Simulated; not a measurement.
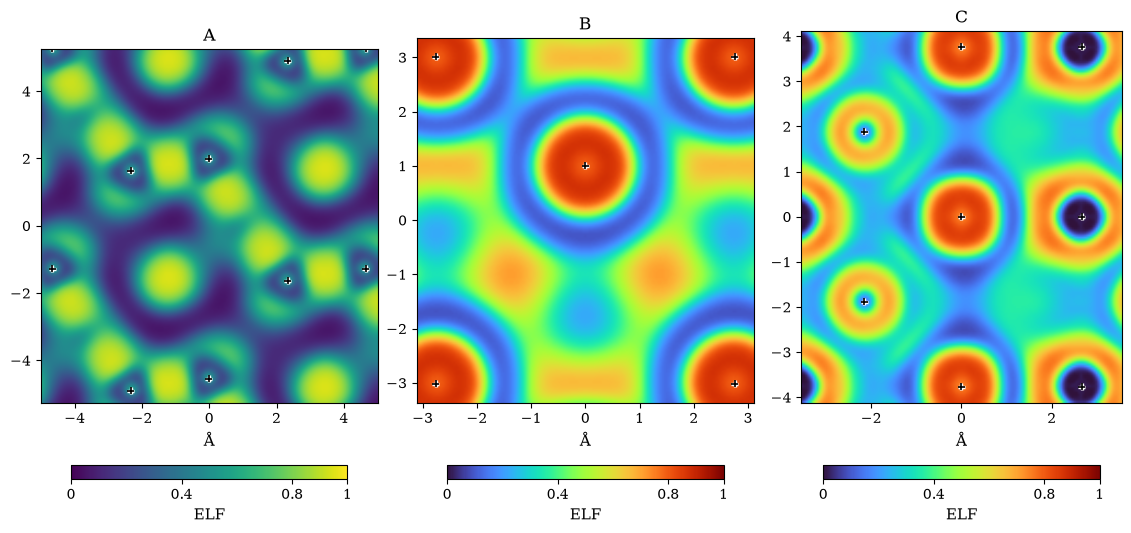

The ELF of 3 systems, each on a plane through atoms (crosses mark nuclei in the plane).

Level of theory: Kohn-Sham DFT of a periodic cell, LDA, built-in PAW.

System 1: HfPRu, the (100) plane of the conventional cell. Space group P-62m; a structure from a database of computed crystals, not necessarily the ambient phase; computed pressure about −8 GPa in this cell.

System 2: Lu, the (110) plane of the conventional cell. Space group P6₃/mmc; computed pressure about −5 GPa in this cell.

```
Lu
1.0
     3.47959    0.00000    0.00000
    -1.73979    3.01341    0.00000
     0.00000    0.00000    5.51364
Lu
2
Cartesian
  1.7398 1.0045 4.1352
  0.0000 2.0090 1.3784
```

System 3: Si, the (101) plane of the conventional cell. Space group R-3; a structure from a database of computed crystals, not necessarily the ambient phase.

### Which map belongs to which system?

Panel A is system 3, Si: the plane holds Si. Si–Si (2.35 Å): the ELF peaks at about 0.95 between the atoms; localised, covalent bonding. Panel B is system 2, Lu: the plane holds Lu. Lu–Lu (3.41 Å): the ELF is about 0.20 at the midpoint (no localised pair shows between them). Panel C is system 1, HfPRu: the plane holds Hf, Ru and P. Hf–P (2.66 Å): the ELF peaks at about 0.75 in the valence shell of P, 0.8 Å from its nucleus, and is about 0.25 at the midpoint.

Wall times: LDA single point (2 atoms), 6.4 s on 2 threads; LDA cell relaxation (8 atoms), 26 s on 4 threads; LDA band structure (9 atoms), 63 s on 4 threads. They ran on Intel Xeon at 2.5 GHz (Skylake/Cascade Lake). The times give a sense of scale, and aren't a controlled comparison. The hosts were shared with other jobs. The program was a development build.
